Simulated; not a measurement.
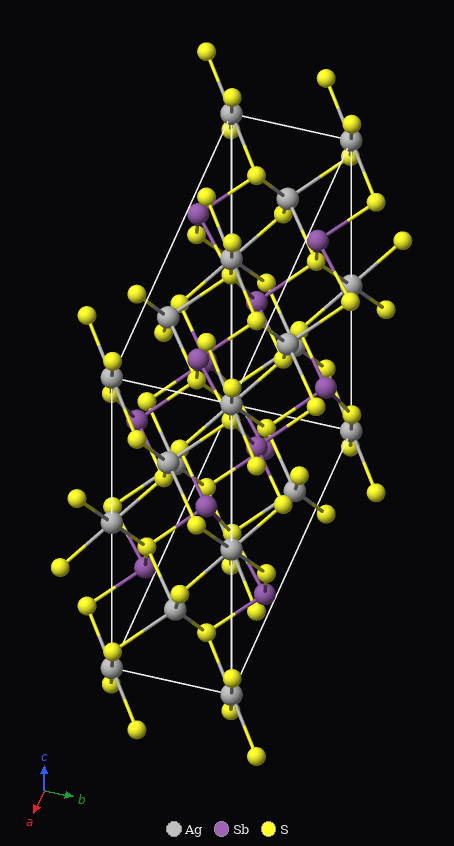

The crystal in a ball-and-stick representation, seen along [111]. One conventional unit cell is framed, with atoms on its boundary repeated. Some atoms of the next cells are drawn as well.

Lattice: a = 12.82 Å, b = 4.39 Å, c = 13.17 Å, α = 90.00°, β = 98.48°, γ = 90.00°.

The composition is AgSbS₂.

### State the lattice type.

Base-centred monoclinic.

### Describe the environment of the Sb atoms.

Each Sb has three S in a trigonal pyramidal arrangement at about 2.4 to 2.5 Å.

### Which atoms are bonded to Ag?

Each Ag has four S at about 2.4 to 3.0 Å.

### Describe the connectivity.

The bonds build a three-dimensional framework.

The structure is a structure as deposited in the Crystallography Open Database, scaled to 99.0 % of the listed volume; no relaxation was done. It was run through an electronic-structure code as a DFT input.

The run behind this (16 atoms in its input) took 2.1 min on one thread (processor not recorded). The program was a development build.
